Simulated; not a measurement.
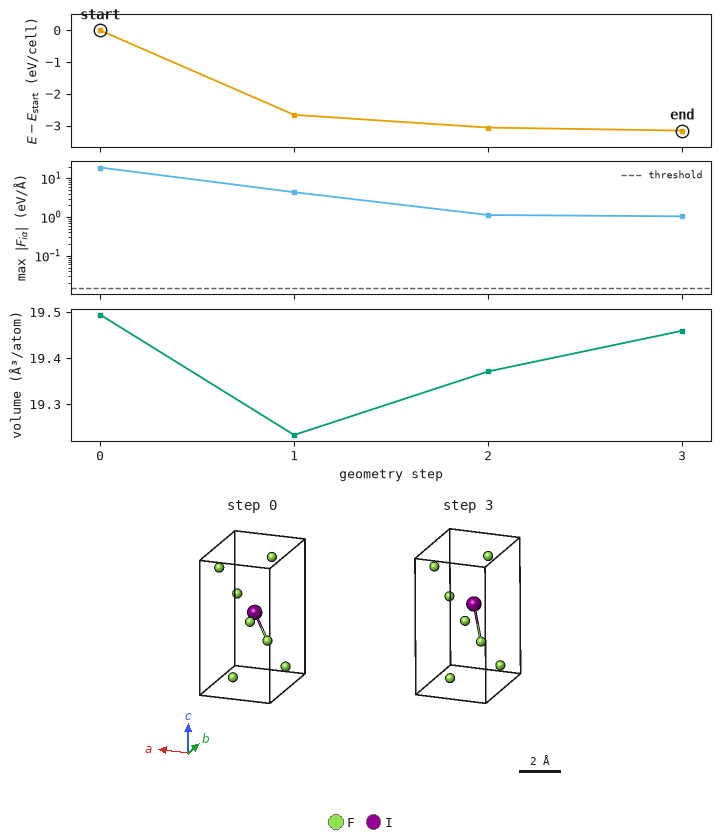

First and last geometry of a relaxation of a crystal of IF7 (set up in P1), with the history of the run. The picture is a ball-and-stick view of the cell of the calculation, seen from a free direction.

Case: 1 of 8 F sites taken by I, cell and atoms relaxed.

Level of theory: DFT PBE+D3(BJ), scalar-relativistic, plane waves, PAW. (plane-wave cutoff 420 eV; k-point mesh 8 × 4 × 4; occupations gaussian; smearing width 0.02 eV; no spin polarisation; cell and atoms relaxed; force threshold 0.015 eV/Å; at most 60 steps)

### What do the curves and the structures tell?

The run was cut off at its time limit before it had confirmed the relaxation, so the last structure need not be the relaxed one. The I atom moves most relative to the cell: 0.42 Å along [−2 1 3]. Largest moves by element: I 0.42 Å, F 0.26 Å. The volume changes by −0.2 %, with a unchanged at 3.645 Å, b 5.958 → 5.902 Å (−0.9 %), c 7.233 → 7.282 Å (+0.7 %), α 96.9° → 96.4°, β 90.0° → 89.1°, γ 90.0° → 89.9°. Some distances before and after: F–I 2.866 → 2.382 Å, F–I 1.567 → 1.930 Å. The space group stays P1 (No. 1). The energy falls by 3.158 eV per cell of the calculation in 3 geometry steps. Largest force component: 19 eV/Å at the start, 1 eV/Å at the end. The pressure goes from 8.32 to −0.76 GPa. The run took roughly 4 core-minutes on a shared host.
